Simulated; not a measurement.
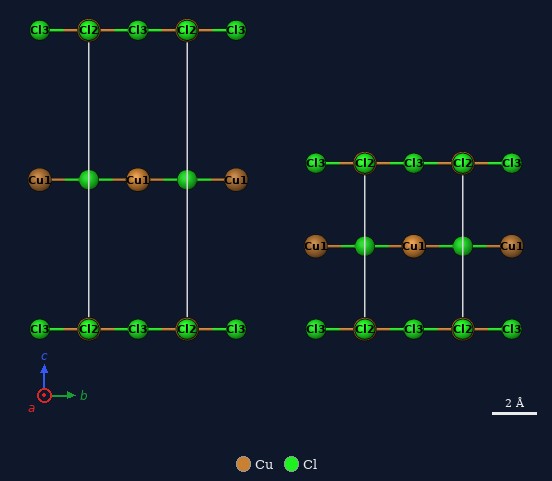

Two geometries of crystalline CuCl2 (set up in I4/mmm), drawn at one scale. One is the start of a relaxation, the other its converged end. A ball-and-stick model of the conventional cell (2 times the calculation's cell), seen along the a axis. Lengths and directions refer to the drawn axes.

Theory: Kohn-Sham DFT of a periodic cell, r2SCAN, DFT+U, built-in PAW. Settings: plane-wave cutoff 500 eV; k-point mesh 8 × 8 × 8; occupations fermi-dirac; smearing width 0.05 eV; no spin polarisation; U = 1 eV on Cu d; cell and atoms relaxed; force threshold 0.01 eV/Å; at most 40 steps.

### Which of the two is the end point?

The right one is the relaxed one. The run lets cell and atoms move. The energy falls by 25.7 meV per atom in 15 accepted moves (17 points after the start). All forces vanish by symmetry, so only the cell relaxes. The pressure goes from −0.22 to −0.02 GPa. The line search rejected the trial step at point 14 of the run, counted from 0. At 1 point the geometry stayed and the basis and grid were re-selected for the new cell (energy shift of 0.7 meV per atom at most each time). No atom moves by more than 0.005 Å relative to the cell. The drawn cell changes as follows: a = b 4.510 → 4.497 Å (−0.3 %), c 13.720 → 7.618 Å (−44.5 %); the volume changes by −44.8 %. Near-neighbour distances that change, for instance: Cu1–Cl2 2.255 → 2.249 Å. The space group stays I4/mmm (No. 139).

Limits of the set-up: an element that often carries a moment was run without spin polarisation; an odd number of electrons was run without spin polarisation, which fails if the electron would localise.

A run of the r2SCAN+U cell relaxation behind this (3 atoms in its input) took 8.9 min on 2 threads of AMD EPYC 7R43 (Zen 3), with a peak memory of 1.7 GiB. Launch command: `dft run input.yaml --threads 2 --pin off --max-ram 5632MiB --backend cpu --events-out ev --progress --plain --runs-dir out`. The host was shared with other jobs. The program was a development build.
